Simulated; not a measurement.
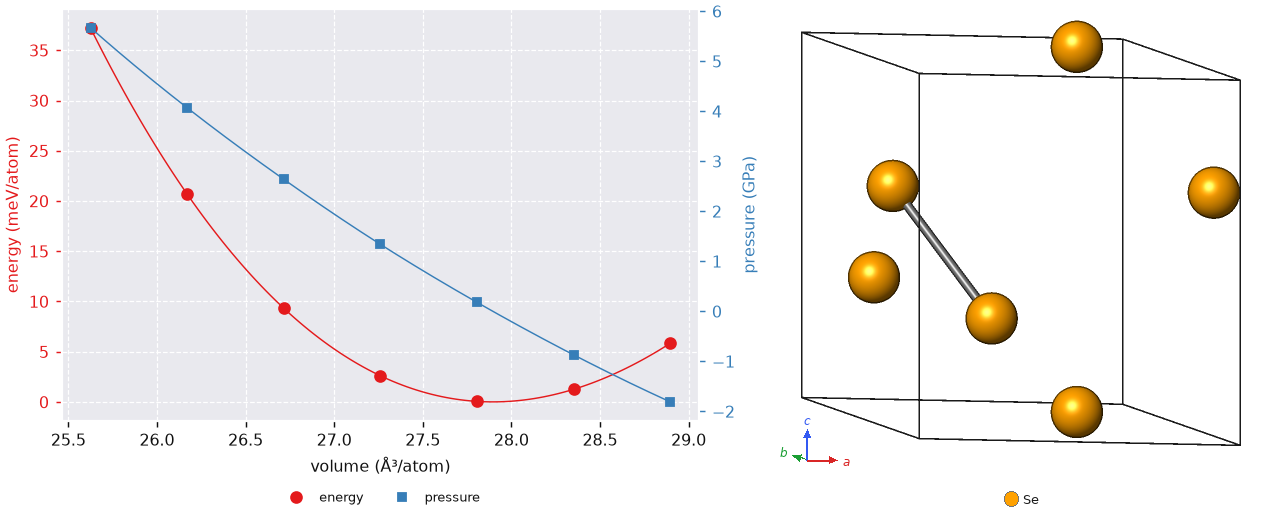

Computed with an electronic-structure code: plane-wave DFT, no spin polarisation; energies at scaled volumes of the given cell, shape and fractions fixed, counted from the fit's minimum, third-order Birch-Murnaghan fit. Level: r2SCAN.

k mesh 7×7×6; occupations Fermi–Dirac; smearing width 0.05 eV; potentials built-in PAW; wave cutoff 500 eV; density cutoff 2000 eV.

Cell as given: a = 4.366 Å, b = 4.366 Å, c = 4.954 Å, α = 90.00°, β = 90.00°, γ = 120.00°; 3 atoms.

**Figure.** Energy and pressure against volume for Se, space group P3_121 (No. 152). The conventional cell is drawn beside the plot.

A third-order Birch–Murnaghan fit gives V0 = 27.89 Å³/atom, B0 = 55.4 GPa and B′ = 4.4. The energy is 37.24 meV/atom at volume 25.63 Å³/atom and 5.83 meV/atom at 28.90 Å³/atom; the lowest computed point is at volume 27.81 Å³/atom (0.05 meV/atom), and no other minimum shows. The pressure falls from 5.67 GPa at volume 25.63 Å³/atom to −1.81 GPa at 28.90 Å³/atom, and changes sign near 27.90 Å³/atom.

Note: the atomic fractions, and in a volume scan the shape, are frozen while scaling, which makes layered, chain and framework solids too stiff.

Time and hardware: a run of the r2SCAN equation of state behind this (3 atoms in its input) took 94 s on one thread of Intel Xeon at 2.3 GHz. The host was shared, and the program was a development build.
